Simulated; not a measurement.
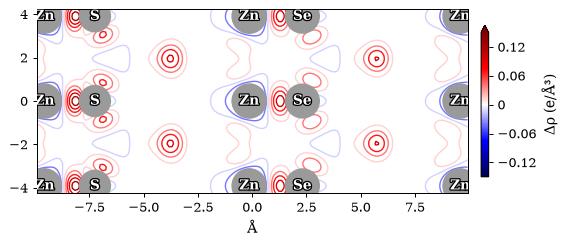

Zn2SeS. Bonding charge density, ρ(crystal) − Σ ρ(neutral atoms): a map on the (11̄0) plane of the conventional cell, with grey discs over the atomic cores. Cores are masked to 0.8 Å (Zn), 0.8 Å (Se) and 0.7 Å (S).

Space group R3m; the calculation finds a residual pressure of about 2 GPa at this fixed cell. The cell comes from a database of computed structures, not from a measurement.

All numbers below come from an electronic-structure code, DFT PBE, scalar-relativistic, plane waves, PAW.

In a PAW calculation such maps are meaningful between the atoms, not at the nuclei.

Describe the bonding charge.

S–Zn (2.33 Å): Δρ is +0.1 e/Å³ at the midpoint.
- Se–Zn (2.42 Å): Δρ is +0.1 e/Å³ at the midpoint, with a peak of 0.12 e/Å³ 1.0 Å from Se: covalent bond charge.
- Over the whole cell, outside the masked cores, the largest gain lies at the edge of the masked core of S, and the largest loss lies at the edge of the masked core of Zn.
- The rearranged charge, half the integral of |Δρ|, is about 0.20 e an atom.
- Bader charges: Zn +0.77 to +0.86, Se −0.75 and S −0.88 e.

Metal or insulator at this level?

It is gapped, with a Kohn–Sham gap of 1.5 eV on the k-point mesh.

Run time: 78 s on 1 thread of Arm Neoverse V1, on a shared host, peak memory 0.52 GiB.
